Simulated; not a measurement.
Band edges of TlF (space group I4/mmm, No. 139).

The calculation's input:

```yaml
crystal:
  lattice:
    - [-1.902, 1.902, 3.06]
    - [1.902, -1.902, 3.06]
    - [1.902, 1.902, -3.06]
  atoms:
    - { symbol: Tl, position: [0.0, 0.0, 0.0] }
    - { symbol: F, position: [0.5, 0.5, 0.0] }
basis:
  ecutwfc: 420
kpoints:
  mp_grid: { grid: [14, 14, 14] }
hamiltonian:
  xc: pbe
scf:
  occupations: { method: gaussian, width: 0.05 }
output:
  forces: true
  eigenvalues: true
  eigenstates:
    nscf_kmesh: { grid: [20, 20, 20] }
    top_band: c12
    de_dk: true
    localisation: true
  stress: true
checkpoint:
  write: ck
  compress: false
  write_wavefunctions: false
  write_every: 100000
magnetization:
  noncollinear: true
  spin_orbit: true
```

Command:

```sh
dft run input.yaml --threads 1 --pin off --max-ram 3072MiB --backend cpu --events-out ev --progress --plain --runs-dir out
```

All numbers here come from an electronic-structure code, DFT PBE, spin-orbit coupling, plane waves, PAW; levels and slopes on a dense k mesh at the converged density. Non-magnetic. With an inversion centre and no moment every band is doubly degenerate; a pair is shown and named once. Mesh 20×20×20, interpolated with the band slopes. Cell and positions as given, without relaxation.

Masses come from a second pass at points close to the extrema; at the energies drawn a band may no longer be parabolic.

The gap is direct, 1.88 eV at this level of theory, which underestimates gaps and can reorder valleys that lie close.

Valence band: four equivalent maxima at N, principal masses 0.20, 0.95 and 2.38 mₑ. Band pair 19/20 forms the valence edge.
Conduction band: four equivalent minima at N, principal masses 0.15, 0.49 and 0.54 mₑ. Band pair 21/22 forms the conduction edge.

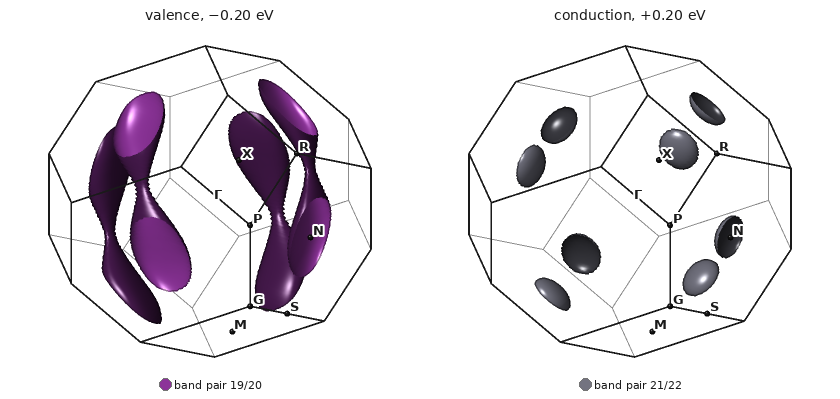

Constant-energy surfaces near the two band edges, measured from each edge.

The mesh is coarse (steps of 0.12 Å⁻¹).

The run (self-consistency and the dense mesh) took 3.8 min on 1 thread of Arm Neoverse V2 (shared host), peak memory 0.97 GiB.
